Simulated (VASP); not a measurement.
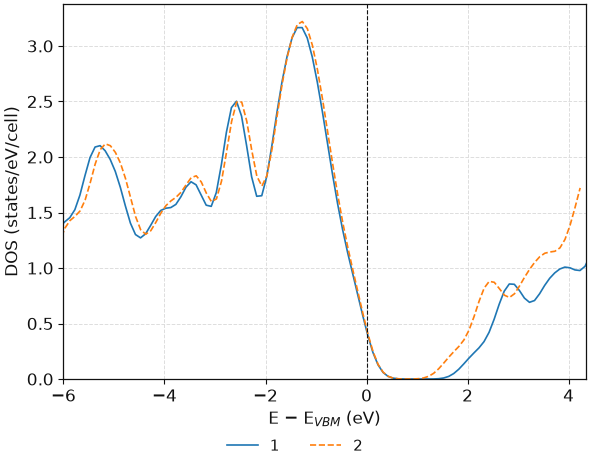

Total densities of states of MgAl₂C₂, space group P-3m1 (No. 164), 5 atoms in the cell (a = 3.377 Å, c = 5.817 Å (hexagonal axes)), by two methods on the same cell. The DOS curves are built from the levels of the k mesh with Gaussians 0.55 eV wide, which also blur the band edges; ripples of that width can come from the mesh. Each is counted from its own valence-band top.

### Which curve is which? The methods: r2SCAN, PBE.

1 is r2SCAN; 2 is PBE. r2SCAN gives a gap of 1.99 eV and PBE gives a gap of 1.60 eV.

Settings. r2SCAN: VASP PAW PBE potentials, release 64 (Al, Mg, C), no spin polarisation, no spin-orbit coupling, 8×8×6 k mesh, 520 eV cutoff, Gaussian smearing of 0.02 eV (VASP). PBE: VASP PAW PBE potentials, release 64 (Al, Mg, C), no spin polarisation, no spin-orbit coupling, 8×8×6 k mesh, 520 eV cutoff, Gaussian smearing of 0.02 eV (VASP).

Gaps are the smallest over all k points computed. LDA, GGA and most meta-GGA functionals understate gaps. The cell was derived from a database entry in an earlier step, so it needn't be the measured one. r2SCAN: the PAW data sets were made with another functional.

Wall times with 5 atoms in the input: PBE band structure, 64 s; r2SCAN band structure, 3.8 min. They ran on one MPI rank of Intel Xeon Platinum 8488C (Sapphire Rapids). Launch command: `mpirun -np 1 vasp_std > vasp.out`. Each time covers all that its run computed. The hosts were shared, so the times are rough.
